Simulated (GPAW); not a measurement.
# NbC: what the fields show

```
Nb C
1.0
     4.46910    0.00000    0.00000
     0.00000    4.46910    0.00000
     0.00000    0.00000    4.46910
Nb C
4 4
Cartesian
  0.0000 0.0000 0.0000
  2.2346 2.2346 0.0000
  2.2346 0.0000 2.2346
  0.0000 2.2346 2.2346
  2.2346 0.0000 0.0000
  0.0000 2.2346 0.0000
  0.0000 0.0000 2.2346
  2.2346 2.2346 2.2346
```

Space group Fm-3m.

Computed with GPAW, Kohn-Sham DFT of a periodic cell, PBE, GPAW PAW data sets (gpaw-data 1.2.1).

The density is the valence pseudo-density of a PAW calculation; it isn't the true density close to the nuclei.

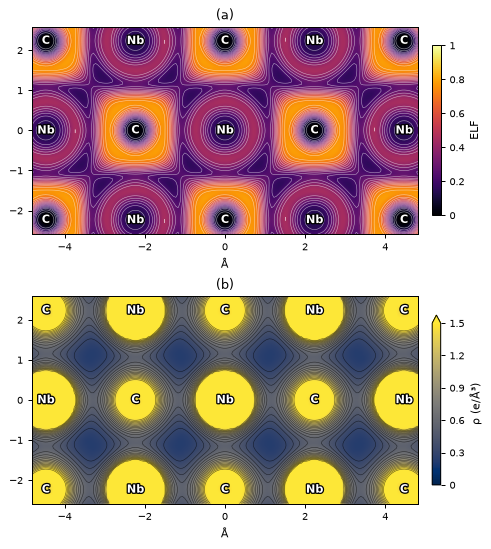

Figure 1. (a) ELF; (b) valence pseudo-density on the (010) plane of the conventional cell.

Read the bonding off the picture.

The section cuts through Nb and C sites. Nb–C (2.23 Å): ρ is about 0.56 e/Å³ halfway; the ELF peaks at about 0.75 in the valence shell of C, 0.7 Å from its nucleus, and drops to about 0.30 between the two atoms. Between the atoms the lowest density in this plane is 0.23 e/Å³.

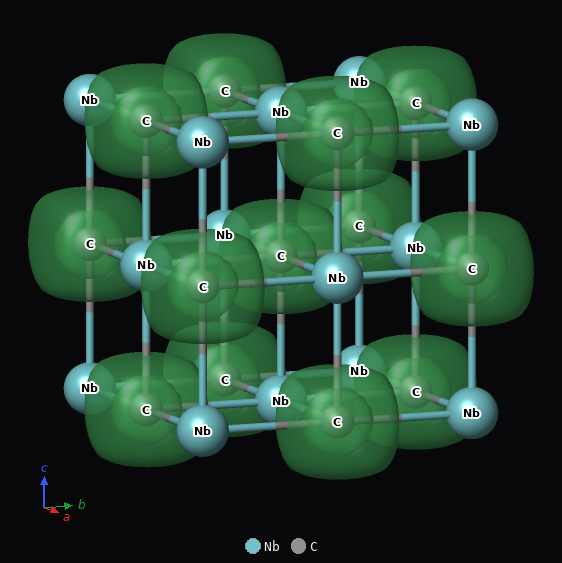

Figure 2. Isosurface of the electron localisation function at 0.65 (green), seen slightly off an axis. Only the valence region is drawn (cores and ρ < 0.01 e/Å³ removed). Sticks mark near contacts.

Identify the bonds, lone pairs and shells in this picture.

At this value the surface marks out four regions wrapped around C (the valence shell of each), counted in one cell of 8 atoms. Any copies at cell faces, edges or corners count once.

The PBE single point behind this (2 atoms in its input) took 23 s of wall time on one thread of Arm Neoverse V1. The host was shared with other jobs.
